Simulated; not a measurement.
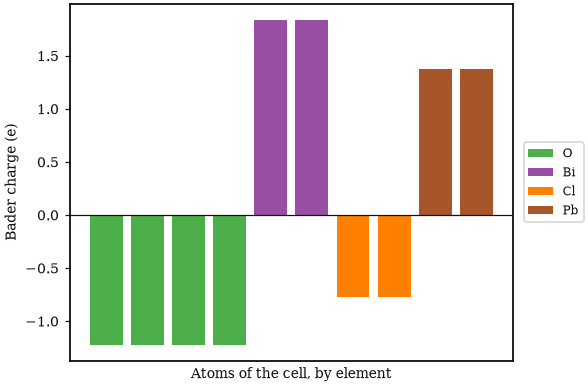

Bader charges of the atoms (positive: electrons lost). System: BiPbClO₂, space group Cmcm, 10 atoms in the cell, a database entry, rescaled. Computed with an electronic-structure code: DFT with r2SCAN, PAW plane waves, no spin polarisation, 5×5×5 k mesh, Fermi-Dirac smearing of 0.1 eV.

The Bader charges are Bi +1.84 e, Pb +1.37 e, Cl −0.77 e and O −1.22 e. Summed over the cell, Bi gives up most (3.7 e) and O takes most (4.9 e).

The atoms aren't at rest in this cell (largest force 0.9 eV/Å), so the relaxed material can differ. Spin-orbit coupling is left out, which matters for Bi and Pb.

Timing: the run behind this (10 atoms in its input) took 2.7 min of wall time on one thread (processor not recorded). The program was a development build.
